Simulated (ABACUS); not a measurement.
# Run report: PbTe, geometry relaxation (part 1 of 2)

The run: geometry relaxation of PbTe (Pm-3m, 2 atoms in the cell). Method and program: Kohn-Sham DFT of a periodic cell, TPSS, SG15 ONCV 1.2 PBE, no spin polarisation (ABACUS 3.10.1).

The structure derives from a Materials Project entry.

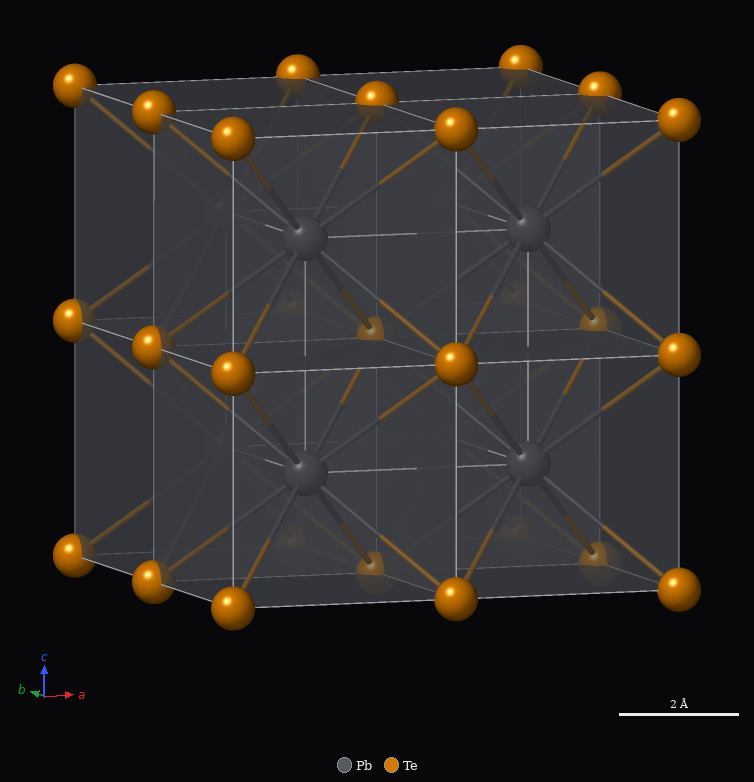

**Figure 1.** The structure as given in the input (polyhedral view of the cell of the calculation, seen slightly off an axis; polyhedra are completed across the faces of the cell).

Summary:

- outcome: converged
- space group (tolerance 0.01 Å): Pm-3m (221)
- electrons treated: 30
- free energy: −3908.7054 eV
- Fermi energy: 10.996 eV
- gap on the k-point mesh: none (metallic)
- pressure: 0.00 GPa
- final volume: 63.27 Å³
- largest force (length of the vector) at the end: under 0.001 eV/Å
- final cell: a = 3.985 Å, b = 3.985 Å, c = 3.985 Å, α = 90.00°, β = 90.00°, γ = 90.00°
- hardware: 4 threads of Intel Xeon @ 2.90GHz (Ice Lake), 16 GiB of memory available, shared host

Notes:

Spin–orbit coupling is left out, which matters for Pb.

Input:
```
INPUT_PARAMETERS
suffix              TePb
calculation         cell-relax
basis_type          pw
pseudo_dir          ./
symmetry            1
dft_functional      MGGA_X_TPSS+MGGA_C_TPSS
ecutwfc             96
pseudo_rcut         10
nspin               1
nbands              19
ks_solver           dav
smearing_method     fd
smearing_sigma      0.00367493
scf_thr             1e-08
scf_nmax            100
mixing_type         broyden
mixing_beta         0.7
cal_force           1
cal_stress          1
mixing_tau          1
relax_nmax          60
force_thr_ev        0.02
relax_method        cg
out_stru            1
stress_thr          0.5
kpar                4
```

File STRU:
```
ATOMIC_SPECIES
Pb 207.2000 Pb_ONCV_PBE-1.2.upf
Te 127.6000 Te_ONCV_PBE-1.2.upf

LATTICE_CONSTANT
1.8897261246

LATTICE_VECTORS
4.0022870000 0.0000000000 0.0000000000
0.0000000000 4.0022870000 0.0000000000
0.0000000000 0.0000000000 4.0022870000

ATOMIC_POSITIONS
Cartesian

Pb
0.0
1
0.0000000000 0.0000000000 0.0000000000 1 1 1

Te
0.0
1
2.0011435000 2.0011435000 2.0011435000 1 1 1
```

File KPT:
```
K_POINTS
0
Gamma
4 4 4 0 0 0
```

Command:
```bash
OMP_NUM_THREADS=1 mpirun -np 4 abacus > log
```

Log:
```
ABACUS v3.10.1

               Atomic-orbital Based Ab-initio Computation at UStc

 ------------------------------------------------------------------------------------

 READING GENERAL INFORMATION
                           global_out_dir = OUT.TePb/
                           global_in_card = INPUT
                               pseudo_dir = ./
                              orbital_dir =
                                    DSIZE = 4
                                    GSIZE = 1

 READING UNITCELL INFORMATION
                                    ntype = 2
                  lattice constant (Bohr) = 1.88973
              lattice constant (Angstrom) = 1

 READING ATOM TYPE 1
                               atom label = Pb
                      L=0, number of zeta = 1
                      L=1, number of zeta = 1
                      L=2, number of zeta = 1
             number of atom for this type = 1

 READING ATOM TYPE 2
                               atom label = Te
                      L=0, number of zeta = 1
                      L=1, number of zeta = 1
                      L=2, number of zeta = 1
             number of atom for this type = 1

                        TOTAL ATOM NUMBER = 2
CARTESIAN COORDINATES ( UNIT =       1.889726124600 Bohr ).
    atom                   x                   y                   z     mag                  vx                  vy                  vz
tauc_Pb1            0.0000000000        0.0000000000        0.0000000000  0.0000        0.0000000000        0.0000000000        0.0000000000
tauc_Te1            2.0011435000        2.0011435000        2.0011435000  0.0000        0.0000000000        0.0000000000        0.0000000000

                          Volume (Bohr^3) = 432.635
                             Volume (A^3) = 64.1098

 Lattice vectors: (Cartesian coordinate: in unit of a_0)
             +4.00229                  +0                  +0
                   +0            +4.00229                  +0
                   +0                  +0            +4.00229
 Reciprocal vectors: (Cartesian coordinate: in unit of 2 pi/a_0)
            +0.249857                  -0                  +0
                   -0           +0.249857                  -0
                   +0                  -0           +0.249857
 The esolver type has been set to : ksdft_pw

                PAO radial cut off (Bohr) = 10

 Read in pseudopotential file is Pb_ONCV_PBE-1.2.upf
                     pseudopotential type = NC
          exchange-correlation functional = PBE
                 nonlocal core correction = 0
                        valence electrons = 14
                                     lmax = 3
                           number of zeta = 0
                     number of projectors = 8
                           L of projector = 0
                           L of projector = 0
                           L of projector = 1
                           L of projector = 1
                           L of projector = 2
                           L of projector = 2
                           L of projector = 3
                           L of projector = 3
 XC functional updated to : MGGA_X_TPSS+MGGA_C_TPSS
          exchange-correlation functional = MGGA_X_TPSS+MGGA_C_TPSS
                PAO radial cut off (Bohr) = 10

 Read in pseudopotential file is Te_ONCV_PBE-1.2.upf
                     pseudopotential type = NC
          exchange-correlation functional = PBE
                 nonlocal core correction = 0
                        valence electrons = 16
                                     lmax = 2
                           number of zeta = 0
                     number of projectors = 6
                           L of projector = 0
                           L of projector = 0
                           L of projector = 1
                           L of projector = 1
                           L of projector = 2
                           L of projector = 2
 XC functional updated to : MGGA_X_TPSS+MGGA_C_TPSS
          exchange-correlation functional = MGGA_X_TPSS+MGGA_C_TPSS
     initial pseudo atomic orbital number = 0

 SETUP THE ELECTRONS NUMBER
            electron number of element Pb = 14
      total electron number of element Pb = 14
            electron number of element Te = 16
      total electron number of element Te = 16
            AUTOSET number of electrons:  = 30
                           occupied bands = 15
                                   NBANDS = 19
                                   NLOCAL = 18

%%%%%%%%%%%%%%%%%%%%%%%%%%%%%%%%%%%%%%%%%%%%%%%%%%%%%%%%%%%%%%%%%%%%%%%%%%%%%%%%%%%%%%%%%%%%%%%%%%%%%%%%%%
 Warning: the number of valence electrons in pseudopotential > 4 for Pb: [Xe] 4f14 5d10 6s2 6p2
 Warning: the number of valence electrons in pseudopotential > 6 for Te: [Kr] 4d10 5s2 5p4
 Pseudopotentials with additional electrons can yield (more) accurate outcomes, but may be less efficient.
 If you're confident that your chosen pseudopotential is appropriate, you can safely ignore this warning.
%%%%%%%%%%%%%%%%%%%%%%%%%%%%%%%%%%%%%%%%%%%%%%%%%%%%%%%%%%%%%%%%%%%%%%%%%%%%%%%%%%%%%%%%%%%%%%%%%%%%%%%%%%

 SETUP THE PLANE WAVE BASIS
 energy cutoff for charge/potential (unit:Ry) = 384
            fft grid for charge/potential = [ 48, 48, 48 ]
                        fft grid division = [ 1, 1, 1 ]
        big fft grid for charge/potential = [ 48, 48, 48 ]
                                     nbxx = 110592
                                     nrxx = 110592

 SETUP PLANE WAVES FOR CHARGE/POTENTIAL
                    number of plane waves = 54963
                         number of sticks = 1749

 PARALLEL PW FOR CHARGE/POTENTIAL
     PROC   COLUMNS(POT)             PW
        1           1749          54963
 --------------- sum -------------------
        1           1749          54963
                            number of |g| = 466
                                  max |g| = 34.7103
                                  min |g| = 0

----------- Double Check Mixing Parameters Begin ------------
mixing_type: broyden
mixing_beta: 0.7
mixing_gg0: 1
mixing_gg0_min: 0.1
mixing_ndim: 8
----------- Double Check Mixing Parameters End ------------

 LATTICE VECTORS: (CARTESIAN COORDINATE: IN UNIT OF A0)
             +4.00229                  +0                  +0
                   +0            +4.00229                  +0
                   +0                  +0            +4.00229
                       right hand lattice = 1
                                   NORM_A = 4.00229
                                   NORM_B = 4.00229
                                   NORM_C = 4.00229
                           ALPHA (DEGREE) = 90
                           BETA  (DEGREE) = 90
                           GAMMA (DEGREE) = 90

 The lattice vectors have been changed (STRU_SIMPLE.cif)

(for optimal symmetric configuration:)
                             BRAVAIS TYPE = 1
                     BRAVAIS LATTICE NAME = 01. Cubic P (simple)
                                    ibrav = 1
                                    IBRAV = 1
                                  BRAVAIS = SIMPLE CUBIC
                       LATTICE CONSTANT A = 4.00229
Original cell was already a primitive cell.
                        ROTATION MATRICES = 48
              PURE POINT GROUP OPERATIONS = 48
                   SPACE GROUP OPERATIONS = 48
                              POINT GROUP = O_h
               POINT GROUP IN SPACE GROUP = O_h

 SETUP K-POINTS
                                    nspin = 1
                   Input type of k points = Monkhorst-Pack(Gamma)
                                   nkstot = 64
                       right hand lattice = 1
(for reciprocal lattice: )
                             BRAVAIS TYPE = 1
                     BRAVAIS LATTICE NAME = 01. Cubic P (simple)
                                    ibrav = 1
                       right hand lattice = 1
(for k-lattice: )
                             BRAVAIS TYPE = 1
                     BRAVAIS LATTICE NAME = 01. Cubic P (simple)
                                    ibrav = 1
                       right hand lattice = 1
                        ROTATION MATRICES = 48
                               nkstot_ibz = 10
K-POINTS REDUCTION ACCORDING TO SYMMETRY
     IBZ    DIRECT_X    DIRECT_Y    DIRECT_Z  WEIGHT  ibz2bz
       1  0.00000000  0.00000000  0.00000000  0.0156       0
       2  0.25000000  0.00000000  0.00000000  0.0938       1
       3  0.50000000  0.00000000  0.00000000  0.0469       2
       4  0.25000000  0.25000000  0.00000000  0.1875       5
       5  0.50000000  0.25000000  0.00000000  0.1875       6
       6  0.50000000  0.50000000  0.00000000  0.0469      10
       7  0.25000000  0.25000000  0.25000000  0.1250      21
       8  0.50000000  0.25000000  0.25000000  0.1875      22
       9  0.50000000  0.50000000  0.25000000  0.0938      26
      10  0.50000000  0.50000000  0.50000000  0.0156      42

                               nkstot now = 10
[... K-POINTS DIRECT COORDINATES: 10 rows ...]

           k-point number in this process = 3
       minimum distributed K point number = 2
[... stars of the k points ...]

[... K-POINTS CARTESIAN COORDINATES: 3 rows ...]

[... K-POINTS DIRECT COORDINATES: 3 rows ...]

 SETUP PLANE WAVES FOR WAVE FUNCTIONS
     energy cutoff for wavefunc (unit:Ry) = 96
              fft grid for wave functions = [ 48, 48, 48 ]
                    number of plane waves = 7809
                         number of sticks = 481

 PARALLEL PW FOR WAVE FUNCTIONS
     PROC   COLUMNS(POT)             PW
        1            481           7809
 --------------- sum -------------------
        1            481           7809

 SETUP NONLOCAL PSEUDOPOTENTIALS IN PLANE WAVE BASIS
 Pb non-local projectors:
 projector 1 L=0
 projector 2 L=0
 projector 3 L=1
 projector 4 L=1
 projector 5 L=2
 projector 6 L=2
 projector 7 L=3
 projector 8 L=3
 Te non-local projectors:
 projector 1 L=0
 projector 2 L=0
 projector 3 L=1
 projector 4 L=1
 projector 5 L=2
 projector 6 L=2
      TOTAL NUMBER OF NONLOCAL PROJECTORS = 50

 Init Non-Local PseudoPotential table :
 Init Non-Local-Pseudopotential done.

                                     npwx = 6931

 -------------------------------------------
 STEP OF RELAXATION : 1
 -------------------------------------------
                                 init_chg = atomic

 PW ALGORITHM --------------- ION=   1  ELEC=   1--------------------------------

 Notice: Threshold on eigenvalues was too large.
 hsover_error=0.3 > DRHO=0.117703
 Origin diag ethr = 0.01
 New diag ethr = 0.000392342

 Density error is 0.116743616001
                          Error Threshold = 0.000392342002113
----------------------------------------------------------
     Energy           Rydberg                 eV
----------------------------------------------------------
 E_KohnSham     -287.2046954960      -3907.6203511004
 E_Harris       -286.2165829811      -3894.1763906326
 E_Fermi        0.7395984183         10.0627527213
----------------------------------------------------------

 PW ALGORITHM --------------- ION=   1  ELEC=   2--------------------------------

 Density error is 0.0549289806436
                          Error Threshold = 0.000389145386671
----------------------------------------------------------
     Energy           Rydberg                 eV
----------------------------------------------------------
 E_KohnSham     -287.2613073930      -3908.3905954741
 E_Harris       -287.9589665857      -3917.8827357566
 E_Fermi        0.7964763588         10.8366168013
----------------------------------------------------------

 PW ALGORITHM --------------- ION=   1  ELEC=   3--------------------------------

 Density error is 0.00901552507864
                          Error Threshold = 0.000183096602145
----------------------------------------------------------
     Energy           Rydberg                 eV
----------------------------------------------------------
 E_KohnSham     -287.2810196751      -3908.6587948310
 E_Harris       -286.7477509188      -3901.4033011803
 E_Fermi        0.7871000222         10.7090451975
----------------------------------------------------------

 PW ALGORITHM --------------- ION=   1  ELEC=   4--------------------------------

 Density error is 0.00284968359704
                          Error Threshold = 3.00517502621e-05
----------------------------------------------------------
     Energy           Rydberg                 eV
----------------------------------------------------------
 E_KohnSham     -287.2832270295      -3908.6888274292
 E_Harris       -287.0180494557      -3905.0809014435
 E_Fermi        0.7912158731         10.7650442226
----------------------------------------------------------

 PW ALGORITHM --------------- ION=   1  ELEC=   5--------------------------------

 Density error is 0.00179945045828
                          Error Threshold = 9.49894532347e-06
----------------------------------------------------------
     Energy           Rydberg                 eV
```
